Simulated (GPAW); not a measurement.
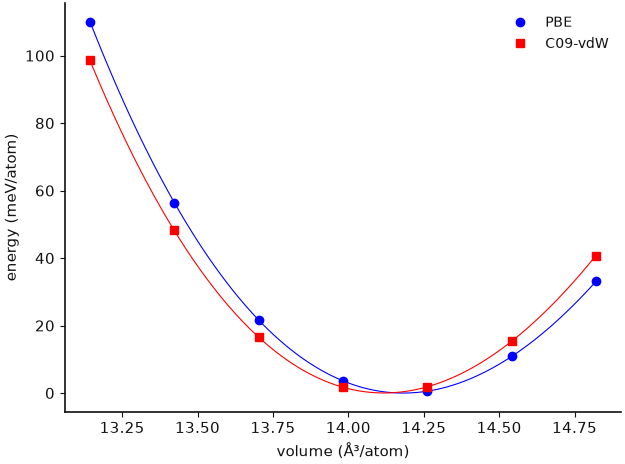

The picture above shows the energy against volume, with one curve for each functional, for Os (space group P6_3/mmc).

Method: PAW DFT in plane waves, on a grid or in atomic orbitals, no spin polarisation; energies at scaled volumes of the given cell, shape and fractions fixed, counted from the fit's minimum, third-order Birch-Murnaghan fit (GPAW 26.7.0). All runs: no spin polarisation.

- k mesh: 8×8×5
- occupations: Fermi–Dirac
- smearing width: 0.05 eV
- wave cutoff: 600 eV

Settings that differ: PBE: potentials PAW-data-sets-made-by gpaw-setup-for-the-functional; C09-vdW: potentials GPAW-PAW-data-sets-(gpaw-data-1.2.1).

Question: Order the curves by fitted equilibrium volume, smallest first.

Answer: C09-vdW 14.118, PBE 14.182 Å³/atom.

Question: Order the curves by fitted bulk modulus, smallest first.

Answer: PBE 400.7, C09-vdW 409.3 GPa.

Keep in mind: coarse k mesh; the atomic fractions, and in a volume scan the shape, are frozen while scaling, which makes layered, chain and framework solids too stiff.

Wall-clock times with 2 atoms in the input: C09-vdW equation of state, 86 s; PBE equation of state, 86 s. They ran on one thread of AMD EPYC 7B13 (Zen 3). The times give a sense of scale, and aren't a controlled comparison. The hosts were shared with other jobs.
